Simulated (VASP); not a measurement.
**Geometry relaxation of HfO₂ (part 5 of 5)**

The same run, continued: HfO₂ (Pnma, 12 atoms in the cell); Kohn-Sham DFT of a periodic cell, LDA, VASP PAW LDA potentials, recommended, no spin polarisation (VASP 6.6.1); cutoff 600 eV, 4×8×4 k-mesh, Gaussian smearing of 0.02 eV. The structure derives from a Materials Project entry.

Geometry of the input (Å; fractional positions):
```
5.5564  0.0000  0.0000
0.0000  3.3336  0.0000
0.0000  0.0000  6.5050
Hf 0.7487  0.7500  0.6079
Hf 0.2513  0.2500  0.3921
Hf 0.2487  0.7500  0.8921
Hf 0.7513  0.2500  0.1079
O  0.6395  0.2500  0.4234
O  0.3605  0.7500  0.5766
O  0.1395  0.2500  0.0766
O  0.8605  0.7500  0.9234
O  0.5208  0.2500  0.8415
O  0.4792  0.7500  0.1585
O  0.0208  0.2500  0.6585
O  0.9792  0.7500  0.3415
```

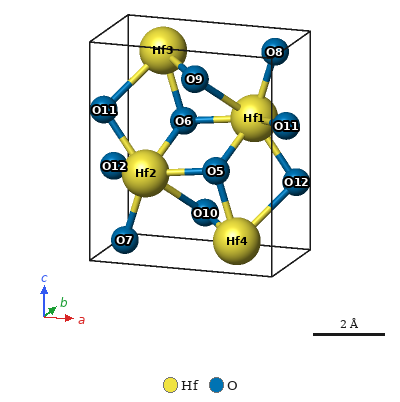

*The geometry at step 15 of the log (ball-and-stick view of the cell of the calculation, seen slightly off an axis; atoms are numbered from 1 in the order of the input).*

## Trajectory as extended XYZ, continued
```
12
Lattice="5.4662 0.0000 0.0000 -0.0000 3.2425 0.0000 0.0000 0.0000 6.3765" Properties=species:S:1:pos:R:3:forces:R:3 step=13 energy=-132.19807
Hf    4.0744    2.4318    3.9129   -0.0021   0.0000  -0.0124
Hf    1.3917    0.8106    2.4636    0.0021   0.0000   0.0124
Hf    1.3414    2.4318    5.6519   -0.0021   0.0000   0.0124
Hf    4.1248    0.8106    0.7246    0.0021   0.0000  -0.0124
O     3.5036    0.8106    2.7211   -0.0107   0.0000   0.0053
O     1.9626    2.4318    3.6555    0.0107   0.0000  -0.0053
O     0.7705    0.8106    0.4672   -0.0107   0.0000  -0.0053
O     4.6957    2.4318    5.9093    0.0107   0.0000   0.0053
O     2.8683    0.8106    5.3457    0.0190   0.0000   0.0022
O     2.5979    2.4318    1.0309   -0.0190   0.0000  -0.0022
O     0.1352    0.8106    4.2191    0.0190   0.0000  -0.0022
O     5.3310    2.4318    2.1574   -0.0190   0.0000   0.0022
12
Lattice="5.4668 0.0000 0.0000 -0.0000 3.2428 0.0000 0.0000 0.0000 6.3766" Properties=species:S:1:pos:R:3:forces:R:3 step=14 energy=-132.19808
Hf    4.0747    2.4321    3.9130    0.0028   0.0000  -0.0105
Hf    1.3921    0.8107    2.4637   -0.0028   0.0000   0.0105
Hf    1.3413    2.4321    5.6520    0.0028   0.0000   0.0105
Hf    4.1254    0.8107    0.7247   -0.0028   0.0000  -0.0105
O     3.5036    0.8107    2.7214   -0.0021   0.0000   0.0003
O     1.9632    2.4321    3.6553    0.0021   0.0000  -0.0003
O     0.7702    0.8107    0.4669   -0.0021   0.0000  -0.0003
O     4.6966    2.4321    5.9097    0.0021   0.0000   0.0003
O     2.8690    0.8107    5.3457    0.0170   0.0000   0.0047
O     2.5978    2.4321    1.0310   -0.0170   0.0000  -0.0047
O     0.1356    0.8107    4.2193    0.0170   0.0000  -0.0047
O     5.3312    2.4321    2.1574   -0.0170   0.0000   0.0047
12
Lattice="5.4660 0.0000 0.0000 -0.0000 3.2418 0.0000 0.0000 0.0000 6.3734" Properties=species:S:1:pos:R:3:forces:R:3 step=15 energy=-132.19817
Hf    4.0738    2.4314    3.9107    0.0103   0.0000   0.0080
Hf    1.3922    0.8105    2.4627   -0.0103   0.0000  -0.0080
Hf    1.3408    2.4314    5.6494    0.0103   0.0000  -0.0080
Hf    4.1252    0.8105    0.7240   -0.0103   0.0000   0.0080
O     3.5022    0.8105    2.7205    0.0145   0.0000  -0.0122
O     1.9638    2.4314    3.6528   -0.0145   0.0000   0.0122
O     0.7692    0.8105    0.4661    0.0145   0.0000   0.0122
O     4.6968    2.4314    5.9072   -0.0145   0.0000  -0.0122
O     2.8700    0.8105    5.3429    0.0095   0.0000  -0.0011
O     2.5960    2.4314    1.0304   -0.0095   0.0000   0.0011
O     0.1370    0.8105    4.2171    0.0095   0.0000   0.0011
O     5.3291    2.4314    2.1562   -0.0095   0.0000  -0.0011
12
Lattice="5.4662 0.0000 0.0000 -0.0000 3.2421 0.0000 0.0000 0.0000 6.3742" Properties=species:S:1:pos:R:3:forces:R:3 step=16 energy=-132.19818
Hf    4.0740    2.4315    3.9112    0.0080   0.0000   0.0030
Hf    1.3922    0.8105    2.4630   -0.0080   0.0000  -0.0030
Hf    1.3409    2.4315    5.6501    0.0080   0.0000  -0.0030
Hf    4.1253    0.8105    0.7241   -0.0080   0.0000   0.0030
O     3.5026    0.8105    2.7208    0.0101   0.0000  -0.0087
O     1.9636    2.4315    3.6535   -0.0101   0.0000   0.0087
O     0.7695    0.8105    0.4663    0.0101   0.0000   0.0087
O     4.6967    2.4315    5.9079   -0.0101   0.0000  -0.0087
O     2.8697    0.8105    5.3436    0.0118   0.0000   0.0004
O     2.5965    2.4315    1.0306   -0.0118   0.0000  -0.0004
O     0.1366    0.8105    4.2177    0.0118   0.0000  -0.0004
O     5.3296    2.4315    2.1565   -0.0118   0.0000   0.0004
12
Lattice="5.4666 0.0000 0.0000 -0.0000 3.2420 0.0000 0.0000 0.0000 6.3734" Properties=species:S:1:pos:R:3:forces:R:3 step=17 energy=-132.19822
Hf    4.0746    2.4315    3.9108   -0.0003   0.0000  -0.0007
Hf    1.3921    0.8105    2.4626    0.0003   0.0000   0.0007
Hf    1.3413    2.4315    5.6493   -0.0003   0.0000   0.0007
Hf    4.1254    0.8105    0.7241    0.0003   0.0000  -0.0007
O     3.5031    0.8105    2.7202    0.0015   0.0000  -0.0008
O     1.9636    2.4315    3.6532   -0.0015   0.0000   0.0008
O     0.7698    0.8105    0.4665    0.0015   0.0000   0.0008
O     4.6969    2.4315    5.9069   -0.0015   0.0000  -0.0008
O     2.8706    0.8105    5.3429    0.0039   0.0000  -0.0024
O     2.5961    2.4315    1.0304   -0.0039   0.0000   0.0024
O     0.1372    0.8105    4.2171    0.0039   0.0000   0.0024
O     5.3294    2.4315    2.1563   -0.0039   0.0000  -0.0024
```

Timing: the LDA cell relaxation behind this (12 atoms in its input) needed 7.7 min on 4 MPI ranks of Intel Xeon 6975P-C (Granite Rapids). The command was `mpirun -np 4 vasp_std > vasp.out`. The host was shared, so the time is rough.
